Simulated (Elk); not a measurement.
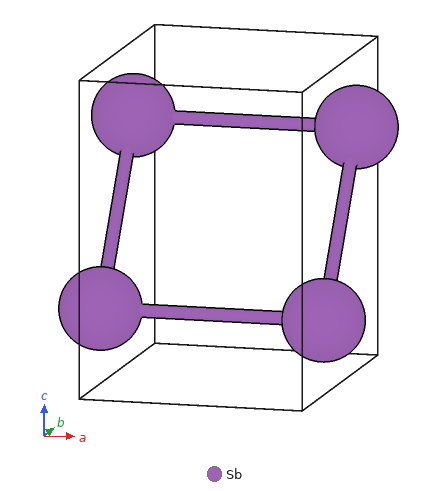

We look at a ball-and-stick model of the crystal slightly off an axis. One conventional unit cell is framed, with atoms on its boundary repeated.

Size of the cell: a = 3.143 Å, b = 4.376 Å, c = 4.435 Å, α = 90.00°, β = 90.51°, γ = 90.00°.

A stick is drawn for Sb–Sb up to 3.39 Å (cut-off distances).

Count the atoms in the cell.

2 (antimony), counting shared atoms by their share.

Space group?

P2_1/m (No. 11), with Sb on 2e.

Describe the bonded network.

The bonds build a three-dimensional framework.

Its origin is a structure listed in the Materials Project. The cell was then strained or its atoms displaced on purpose. A calculation with Elk used it as input.

Run time: the Elk run behind this (2 atoms in its input) took 1.9 min (wall time) on one thread (processor not recorded).
